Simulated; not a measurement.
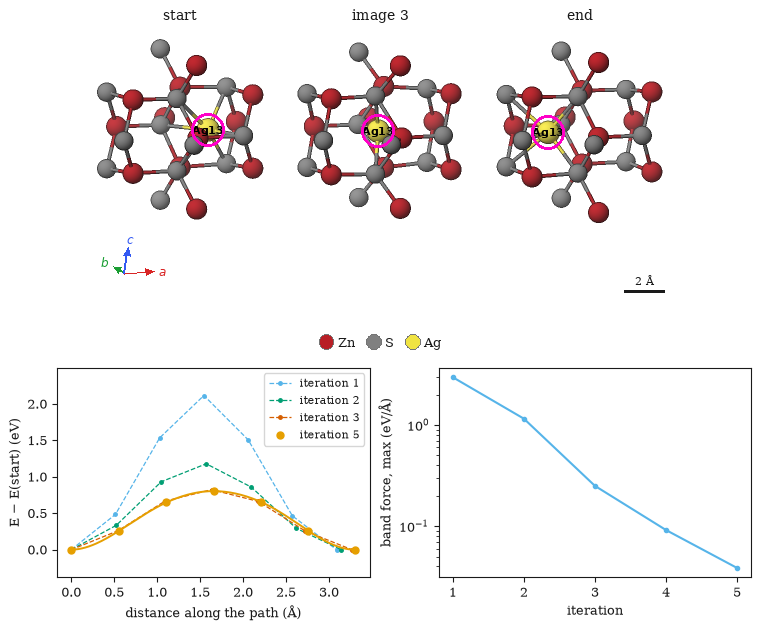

NEB run on a defect cell of composition Zn6AgS6 (cell charge +1) (13 atoms in the cell). Images are numbered from 0 (start) to 6 (end). The plot follows the band through its iterations. A ball-and-stick model of the atoms within 5.2 Å of the middle of the path, seen slightly off an axis. The moving atom is ringed, with any periodic copies. Bonds to atoms that aren't drawn are left out.

All numbers below come from an electronic-structure code, DFT PBE, scalar-relativistic, plane waves, PAW. Set-up: plane-wave cutoff 420 eV; k-point mesh 2 × 2 × 2; Gaussian smearing 0.02 eV; 5 movable images; climbing image.

> Did the band converge, and can the barrier be trusted?

The run is converged, with reservations. The band converged in 5 iterations. The largest component of the band force went from 3 to 0.039 eV/Å. The climbing image converged on the top of the path. Its curvatures weren't checked. The first iteration put the highest image at 2.11 eV. The barrier is about 0.80 eV in both directions, with image 3 at the top; the ends have the same energy.

Limits of the set-up: the periodic images lie only 6.3 Å apart, so the values are limited by the cell's size; the cell is charged, on a uniform background, and energies carry no finite-size correction.

Cost: 51 s on 4 threads of Intel(R) Xeon(R) 6975P-C (Granite Rapids) (shared host), peak memory 1.4 GiB.
